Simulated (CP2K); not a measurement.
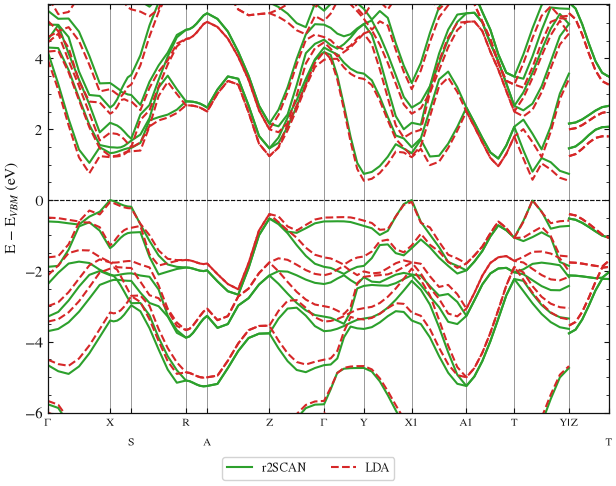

Band structures of SnS, space group Cmcm, 4 atoms in the primitive cell (a = 6.10 Å, b = 6.10 Å, c = 4.18 Å, α = 90.00°, β = 90.00°, γ = 140.27°), by two methods on the same cell. Each is counted from its own valence-band top.

Q: How do the methods compare?

A: r2SCAN gives a gap of 0.74 eV along the path and LDA gives a gap of 0.55 eV along the path. Over the top 3 filled bands the two differ by 0.18 eV on average.

Settings. r2SCAN: POTENTIAL_UZH Sn GTH-SCAN-q4, S GTH-SCAN-q6; TZVP-MOLOPT-SCAN-GTH basis, no spin polarisation, no spin-orbit coupling, 7×7×7 k mesh, Fermi-Dirac smearing of 0.1 eV (CP2K). LDA: GTH_POTENTIALS Sn GTH-PADE-q4, S GTH-PADE-q6; TZVP-MOLOPT-PBE-GTH basis, no spin polarisation, no spin-orbit coupling, 7×7×7 k mesh, Fermi-Dirac smearing of 0.01 eV (CP2K 2026.2).

In reduced coordinates of the cell that was run, X is (0.283, 0.283, 0), S is (0, 0.5, 0), R is (0, 0.5, 0.5), A is (0.283, 0.283, 0.5), Z is (0, 0, 0.5), Y is (−0.5, 0.5, 0), X1 is (−0.283, 0.717, 0), A1 is (−0.283, 0.717, 0.5) and T is (−0.5, 0.5, 0.5). The cell is at −4 GPa in r2SCAN and −5 GPa in LDA. The cell was measured hot, at 905 K. The basis of atomic orbitals isn't converged, which shifts gaps and empty levels. Spin-orbit coupling is left out, which matters for Sn. LDA, GGA and most meta-GGA functionals understate gaps. Measurements of this composition are mostly on another form, of space group No. 62.

Wall-clock times with 4 atoms in the input: LDA band structure, 8.9 s; r2SCAN band structure, 22 s. They ran on 4 MPI ranks of Intel Xeon 6975P-C (Granite Rapids). Launch command: `OMP_NUM_THREADS=1 mpirun -n 4 cp2k.psmp -i sns_bands.inp -o sns_bands.out`. This isn't a like-for-like benchmark. The hosts were shared with other jobs.
